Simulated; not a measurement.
System: CuI (space group F-43m).

Calculation: third-order Birch-Murnaghan fit to density functional energies at scaled volumes of the given relaxed cell, shape and atoms relaxed at each volume (as far as symmetry leaves them free); energies count from the fitted minimum; plane waves with PAW datasets, Γ-centred k mesh. All runs: no spin polarisation.

k mesh 8×8×8; occupations Gaussian; smearing width 0.02 eV.

Settings that differ: r2SCAN: wave cutoff 500 eV; PBE: wave cutoff 420 eV.

Describe the result: the energy above the minimum against volume, with one curve for each functional. The cases: r2SCAN; PBE.

The fitted equilibrium volumes, smallest first, are r2SCAN 27.31, PBE 28.08 Å³/atom. The fitted bulk moduli, smallest first, are PBE 39.0, r2SCAN 43.8 GPa.

r2SCAN:
| volume (Å³/atom) | energy above the minimum (meV/atom) |
| --- | --- |
| 24.040 | 69.5 |
| 24.859 | 36.5 |
| 25.679 | 15.1 |
| 26.499 | 3.5 |
| 27.318 | 0.0 |
| 28.138 | 3.2 |
| 28.957 | 12.0 |
| 30.050 | 30.8 |

PBE:
| volume (Å³/atom) | energy above the minimum (meV/atom) |
| --- | --- |
| 26.383 | 14.2 |
| 27.225 | 3.4 |
| 28.067 | 0.0 |
| 28.909 | 2.8 |
| 29.751 | 10.7 |

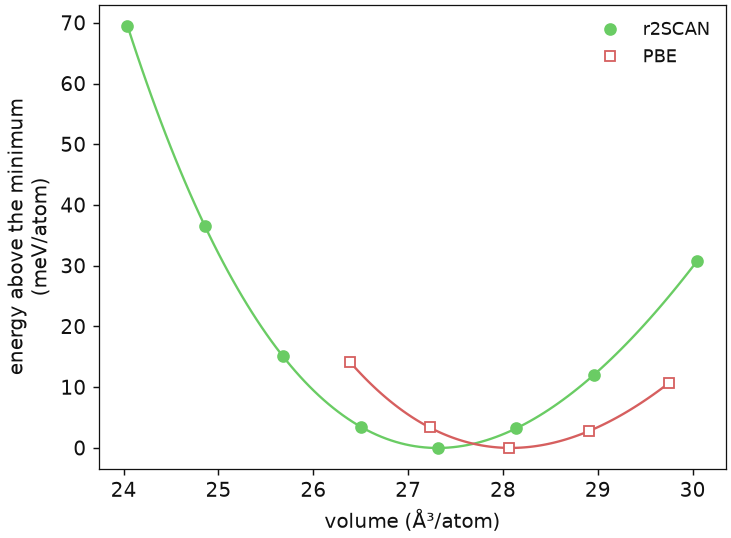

Time and hardware: 13 of the runs behind this (inputs of 2 atoms) needed 6.1 to 37 s of wall time each (median 12 s), on 1 to 2 threads of various AMD EPYC, Arm Neoverse and Intel Xeon processors. The hosts were shared with other jobs. The program was a development build.
